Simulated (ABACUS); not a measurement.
**Geometry relaxation of GaSb (part 1 of 2)**

The run: geometry relaxation of GaSb (F-43m, 2 atoms in the cell). Method and program: Kohn-Sham DFT of a periodic cell, LDA-PW92, PseudoDojo NC SR 0.4.1 LDA standard, no spin polarisation (ABACUS 3.10.1).

The structure derives from an entry of the Crystallography Open Database.

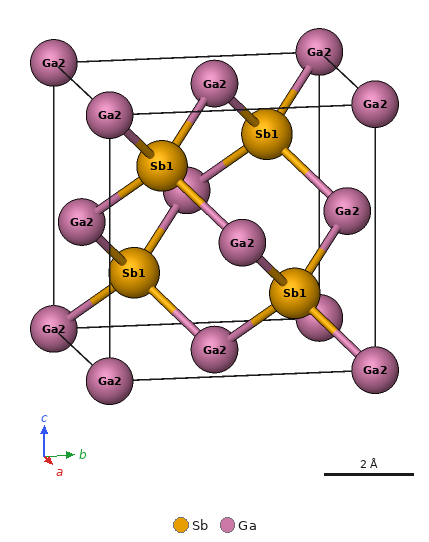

**Figure 1.** The structure as given in the input (ball-and-stick view of the cell 4 times as large as that of the calculation, set on its symmetry axes, seen slightly off an axis; atoms are numbered from 1 in the order of the input). Near neighbours in the crystal (not all of them lie inside the picture): Sb has 4 Ga at 2.65 Å; Ga has 4 Sb at 2.65 Å.

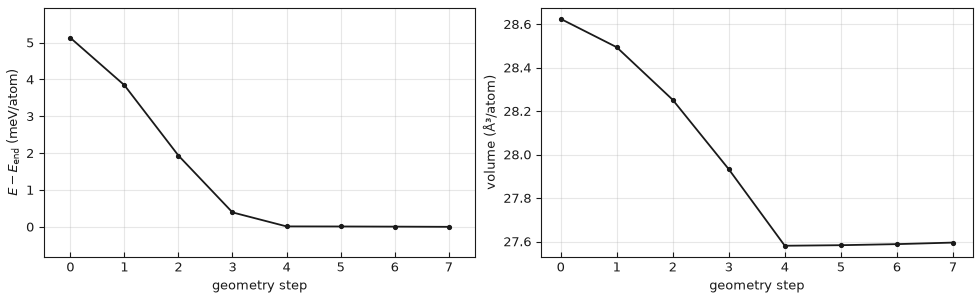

**Figure 2.** Progress of the relaxation, step by step (steps are counted from 0).

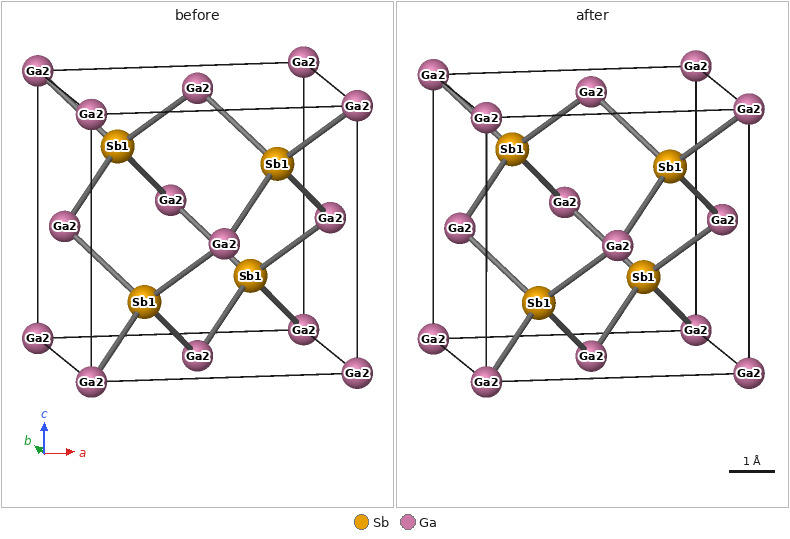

**Figure 3.** Before (left) and after (right) the relaxation, at one scale (ball-and-stick view of the cell 4 times as large as that of the calculation, set on its symmetry axes, seen slightly off an axis). No atom moves by more than 0.005 Å relative to the cell. The volume changes by −3.6 %, with a = b = c 6.118 → 6.044 Å (−1.2 %). Distances before and after: Sb1–Ga2 2.649 → 2.617 Å. The space group stays F-43m (No. 216). The energy falls by 5.1 meV per atom in 7 geometry steps. All forces vanish by symmetry, so only the cell relaxes. The pressure goes from −1.70 to 0.11 GPa. (Atoms are counted from 1 in the order of the input.)

These pictures come from the run below.

The input
```python
"""Relaxation by an ASE optimiser with ABACUS as a small file-based calculator."""
import re
import subprocess
import numpy as np
from ase.calculators.calculator import Calculator, all_changes
from ase.filters import FrechetCellFilter
from ase.io import read
from ase.optimize import FIRE
from ase.stress import full_3x3_to_voigt_6_stress
from ase.units import Bohr, GPa

atoms = read("GaSb.xyz")
atoms = atoms[(-atoms.numbers).argsort(kind="stable")]  # ABACUS lists atoms element by element
pseudo = {'Sb': 'Sb.upf', 'Ga': 'Ga.upf'}
orbital = {}
magmoms = None
kmesh = [6, 6, 6]
params = {
    'suffix': 'GaSb',
    'calculation': 'scf',
    'basis_type': 'pw',
    'pseudo_dir': './',
    'symmetry': 1,
    'dft_functional': 'LDA_X+LDA_C_PW',
    'ecutwfc': 84,
    'pseudo_rcut': 10,
    'nspin': 1,
    'nbands': 18,
    'ks_solver': 'dav',
    'smearing_method': 'fd',
    'smearing_sigma': 0.00367493,
    'scf_thr': 1e-08,
    'scf_nmax': 100,
    'mixing_type': 'broyden',
    'mixing_beta': 0.7,
    'cal_force': 1,
    'cal_stress': 1,
    'kpar': 4,
}


def write_input(atoms):
    symbols = atoms.get_chemical_symbols()
    elements = list(dict.fromkeys(symbols))
    lines = ["ATOMIC_SPECIES"] + [f"{e} {atoms.get_masses()[symbols.index(e)]:.4f} {pseudo[e]}" for e in elements]
    if orbital:
        lines += ["", "NUMERICAL_ORBITAL"] + [orbital[e] for e in elements]
    lines += ["", "LATTICE_CONSTANT", f"{1 / Bohr:.10f}", "", "LATTICE_VECTORS"]
    lines += [" ".join(f"{x:.10f}" for x in v) for v in atoms.cell]
    lines += ["", "ATOMIC_POSITIONS", "Direct"]
    for e in elements:
        lines += ["", e, "0.0", str(symbols.count(e))]
        for i, p in enumerate(atoms.get_scaled_positions(wrap=False)):
            if symbols[i] == e:
                mag = "" if magmoms is None else " mag " + " ".join(str(x) for x in (magmoms[i] if isinstance(magmoms[i], list) else [magmoms[i]]))
                lines.append(" ".join(f"{x:.10f}" for x in p) + " 1 1 1" + mag)
    open("STRU", "w").write("\n".join(lines) + "\n")
    open("KPT", "w").write("K_POINTS\n0\nGamma\n%d %d %d 0 0 0\n" % tuple(kmesh))
    open("INPUT", "w").write("INPUT_PARAMETERS\n" + "".join(f"{k:<20s}{v}\n" for k, v in params.items()))


class Abacus(Calculator):
    implemented_properties = ["energy", "free_energy", "forces", "stress"]

    def calculate(self, atoms=None, properties=("energy",), system_changes=all_changes):
        super().calculate(atoms, properties, system_changes)
        write_input(self.atoms)
        subprocess.run(['mpirun', '-np', '4', 'abacus'], check=True)
        log = open("OUT.GaSb/running_scf.log").read()
        if "charge density convergence is achieved" not in log:
            raise RuntimeError("SCF not converged")
        rows = lambda title, n: np.array([l.split()[-3:] for l in log.split(title)[-1].split("\n")[2:2 + n]], float)
        energy = float(re.findall(r"FINAL_ETOT_IS (\S+)", log)[-1])
        stress = -rows("TOTAL-STRESS", 3) / 10 * GPa  # ABACUS prints kbar, compression positive
        self.results = dict(energy=energy, free_energy=energy, forces=rows("TOTAL-FORCE", len(self.atoms)), stress=full_3x3_to_voigt_6_stress(stress))


atoms.calc = Abacus()
opt = FIRE(FrechetCellFilter(atoms), logfile="opt.log", trajectory="relax.traj")
print("optimiser converged:", opt.run(fmax=0.02, steps=60))
```

File GaSb.xyz
```
2
Lattice="0.0000000000 3.0590000000 3.0590000000 3.0590000000 0.0000000000 3.0590000000 3.0590000000 3.0590000000 0.0000000000" Properties=species:S:1:pos:R:3 pbc="T T T"
Sb     4.5885000000      4.5885000000      4.5885000000
Ga     0.0000000000      0.0000000000      0.0000000000
```

File INPUT
```
INPUT_PARAMETERS
suffix              GaSb
calculation         scf
basis_type          pw
pseudo_dir          ./
symmetry            1
dft_functional      LDA_X+LDA_C_PW
ecutwfc             84
pseudo_rcut         10
nspin               1
nbands              18
ks_solver           dav
smearing_method     fd
smearing_sigma      0.00367493
scf_thr             1e-08
scf_nmax            100
mixing_type         broyden
mixing_beta         0.7
cal_force           1
cal_stress          1
kpar                4
```

File STRU
```
ATOMIC_SPECIES
Sb 121.7600 Sb.upf
Ga 69.7230 Ga.upf

LATTICE_CONSTANT
1.8897261258

LATTICE_VECTORS
0.0000000000 3.0218778086 3.0218778086
3.0218778086 -0.0000000000 3.0218778086
3.0218778086 3.0218778086 0.0000000000

ATOMIC_POSITIONS
Direct

Sb
0.0
1
0.7500000000 0.7500000000 0.7500000000 1 1 1

Ga
0.0
1
0.0000000000 -0.0000000000 0.0000000000 1 1 1
```

File KPT
```
K_POINTS
0
Gamma
6 6 6 0 0 0
```

Run as:
```bash
OMP_NUM_THREADS=1 python run_abacus.py > log
```

Log
```
ABACUS v3.10.1

               Atomic-orbital Based Ab-initio Computation at UStc

 ------------------------------------------------------------------------------------

 READING GENERAL INFORMATION
                           global_out_dir = OUT.GaSb/
                           global_in_card = INPUT
                               pseudo_dir = ./
                              orbital_dir =
                                    DSIZE = 4
                                    GSIZE = 1

 READING UNITCELL INFORMATION
                                    ntype = 2
                  lattice constant (Bohr) = 1.88973
              lattice constant (Angstrom) = 1

 READING ATOM TYPE 1
                               atom label = Sb
                      L=0, number of zeta = 1
                      L=1, number of zeta = 1
                      L=2, number of zeta = 1
             number of atom for this type = 1

 READING ATOM TYPE 2
                               atom label = Ga
                      L=0, number of zeta = 1
                      L=1, number of zeta = 1
                      L=2, number of zeta = 1
             number of atom for this type = 1

                        TOTAL ATOM NUMBER = 2
DIRECT COORDINATES
    atom                   x                   y                   z     mag                  vx                  vy                  vz
taud_Sb1            0.7500000000        0.7500000000        0.7500000000  0.0000        0.0000000000        0.0000000000        0.0000000000
taud_Ga1            0.0000000000        0.0000000000        0.0000000000  0.0000        0.0000000000        0.0000000000        0.0000000000

                          Volume (Bohr^3) = 372.441
                             Volume (A^3) = 55.19

 Lattice vectors: (Cartesian coordinate: in unit of a_0)
                   +0            +3.02188            +3.02188
             +3.02188                  -0            +3.02188
             +3.02188            +3.02188                  +0
 Reciprocal vectors: (Cartesian coordinate: in unit of 2 pi/a_0)
             -0.16546            +0.16546            +0.16546
             +0.16546            -0.16546            +0.16546
             +0.16546            +0.16546            -0.16546
 The esolver type has been set to : ksdft_pw

                PAO radial cut off (Bohr) = 10

 Read in pseudopotential file is Sb.upf
                     pseudopotential type = NC
          exchange-correlation functional = SLAPWNOGXNOGC
                 nonlocal core correction = 1
                        valence electrons = 15
                                     lmax = 2
                           number of zeta = 3
                     number of projectors = 6
                           L of projector = 0
                           L of projector = 0
                           L of projector = 1
                           L of projector = 1
                           L of projector = 2
                           L of projector = 2
 XC functional updated to : LDA_X+LDA_C_PW
          exchange-correlation functional = LDA_X+LDA_C_PW
                PAO radial cut off (Bohr) = 10

 Read in pseudopotential file is Ga.upf
                     pseudopotential type = NC
          exchange-correlation functional = SLAPWNOGXNOGC
                 nonlocal core correction = 1
                        valence electrons = 13
                                     lmax = 2
                           number of zeta = 3
                     number of projectors = 6
                           L of projector = 0
                           L of projector = 0
                           L of projector = 1
                           L of projector = 1
                           L of projector = 2
                           L of projector = 2
 XC functional updated to : LDA_X+LDA_C_PW
          exchange-correlation functional = LDA_X+LDA_C_PW
     initial pseudo atomic orbital number = 18

 SETUP THE ELECTRONS NUMBER
            electron number of element Sb = 15
      total electron number of element Sb = 15
            electron number of element Ga = 13
      total electron number of element Ga = 13
            AUTOSET number of electrons:  = 28
                           occupied bands = 14
                                   NBANDS = 18
                                   NLOCAL = 18

%%%%%%%%%%%%%%%%%%%%%%%%%%%%%%%%%%%%%%%%%%%%%%%%%%%%%%%%%%%%%%%%%%%%%%%%%%%%%%%%%%%%%%%%%%%%%%%%%%%%%%%%%%
 Warning: the number of valence electrons in pseudopotential > 5 for Sb: [Kr] 4d10 5s2 5p3
 Warning: the number of valence electrons in pseudopotential > 3 for Ga: [Ar] 3d10 4s2 4p1
 Pseudopotentials with additional electrons can yield (more) accurate outcomes, but may be less efficient.
 If you're confident that your chosen pseudopotential is appropriate, you can safely ignore this warning.
%%%%%%%%%%%%%%%%%%%%%%%%%%%%%%%%%%%%%%%%%%%%%%%%%%%%%%%%%%%%%%%%%%%%%%%%%%%%%%%%%%%%%%%%%%%%%%%%%%%%%%%%%%

 SETUP THE PLANE WAVE BASIS
 energy cutoff for charge/potential (unit:Ry) = 336
            fft grid for charge/potential = [ 48, 48, 48 ]
                        fft grid division = [ 1, 1, 1 ]
        big fft grid for charge/potential = [ 48, 48, 48 ]
                                     nbxx = 110592
                                     nrxx = 110592

 SETUP PLANE WAVES FOR CHARGE/POTENTIAL
                    number of plane waves = 38781
                         number of sticks = 1507

 PARALLEL PW FOR CHARGE/POTENTIAL
     PROC   COLUMNS(POT)             PW
        1           1507          38781
 --------------- sum -------------------
        1           1507          38781
                            number of |g| = 373
                                  max |g| = 30.3337
                                  min |g| = 0

----------- Double Check Mixing Parameters Begin ------------
mixing_type: broyden
mixing_beta: 0.7
mixing_gg0: 1
mixing_gg0_min: 0.1
mixing_ndim: 8
----------- Double Check Mixing Parameters End ------------

 LATTICE VECTORS: (CARTESIAN COORDINATE: IN UNIT OF A0)
                   +0            +3.02188            +3.02188
             +3.02188                  -0            +3.02188
             +3.02188            +3.02188                  +0
                       right hand lattice = 1
                                   NORM_A = 4.27358
                                   NORM_B = 4.27358
                                   NORM_C = 4.27358
                           ALPHA (DEGREE) = 60
                           BETA  (DEGREE) = 60
                           GAMMA (DEGREE) = 60

 The lattice vectors have been changed (STRU_SIMPLE.cif)

(for optimal symmetric configuration:)
                             BRAVAIS TYPE = 3
                     BRAVAIS LATTICE NAME = 03. Cubic F (face-centered)
                                    ibrav = 3
                                    IBRAV = 3
                                  BRAVAIS = FACE CENTERED CUBIC
                       LATTICE CONSTANT A = 6.04376
Original cell was already a primitive cell.
                        ROTATION MATRICES = 48
              PURE POINT GROUP OPERATIONS = 24
                   SPACE GROUP OPERATIONS = 24
                                       C2 = 3
                                       C3 = 8
                                       C4 = 0
                                       C6 = 0
                                       S1 = 6
                                       S3 = 0
                                       S4 = 6
                                       S6 = 0
                              POINT GROUP = T_d
                                       C2 = 3
                                       C3 = 8
                                       C4 = 0
                                       C6 = 0
                                       S1 = 6
                                       S3 = 0
                                       S4 = 6
                                       S6 = 0
               POINT GROUP IN SPACE GROUP = T_d

 SETUP K-POINTS
                                    nspin = 1
                   Input type of k points = Monkhorst-Pack(Gamma)
                                   nkstot = 216
                       right hand lattice = 1
(for reciprocal lattice: )
                             BRAVAIS TYPE = 2
                     BRAVAIS LATTICE NAME = 02. Cubic I (body-centered)
                                    ibrav = 2
                       right hand lattice = 1
(for k-lattice: )
                             BRAVAIS TYPE = 2
                     BRAVAIS LATTICE NAME = 02. Cubic I (body-centered)
                                    ibrav = 2
                       right hand lattice = 1
                        ROTATION MATRICES = 48
                               nkstot_ibz = 16
K-POINTS REDUCTION ACCORDING TO SYMMETRY
     IBZ    DIRECT_X    DIRECT_Y    DIRECT_Z  WEIGHT  ibz2bz
       1  0.00000000  0.00000000  0.00000000  0.0046       0
       2  0.16666667  0.16666667  0.16666667  0.0370       1
       3  0.33333333  0.33333333  0.33333333  0.0370       2
       4  0.50000000  0.50000000  0.50000000  0.0185       3
       5  0.16666667  0.16666667  0.00000000  0.0278       7
       6  0.33333333  0.33333333  0.16666667  0.1111       8
       7  0.50000000  0.50000000  0.33333333  0.1111       9
       8  0.50000000  0.33333333  0.33333333  0.1111      10
       9  0.33333333  0.16666667  0.16666667  0.0556      11
      10  0.33333333  0.33333333  0.00000000  0.0278      14
      11  0.50000000  0.50000000  0.16666667  0.1111      15
      12 -0.33333333  0.33333333  0.33333333  0.0556      16
      13  0.50000000  0.50000000  0.00000000  0.0139      21
      14  0.50000000  0.33333333  0.16666667  0.1111      51
      15  0.50000000  0.33333333 -0.33333333  0.1111      52
      16  0.50000000  0.33333333 -0.16666667  0.0556      58

                               nkstot now = 16
[... K-POINTS DIRECT COORDINATES: 16 rows ...]

           k-point number in this process = 4
       minimum distributed K point number = 4
[... stars of the k points ...]

[... K-POINTS CARTESIAN COORDINATES: 4 rows ...]

[... K-POINTS DIRECT COORDINATES: 4 rows ...]

 SETUP PLANE WAVES FOR WAVE FUNCTIONS
     energy cutoff for wavefunc (unit:Ry) = 84
              fft grid for wave functions = [ 48, 48, 48 ]
                    number of plane waves = 5673
                         number of sticks = 421

 PARALLEL PW FOR WAVE FUNCTIONS
     PROC   COLUMNS(POT)             PW
        1            421           5673
 --------------- sum -------------------
        1            421           5673
```
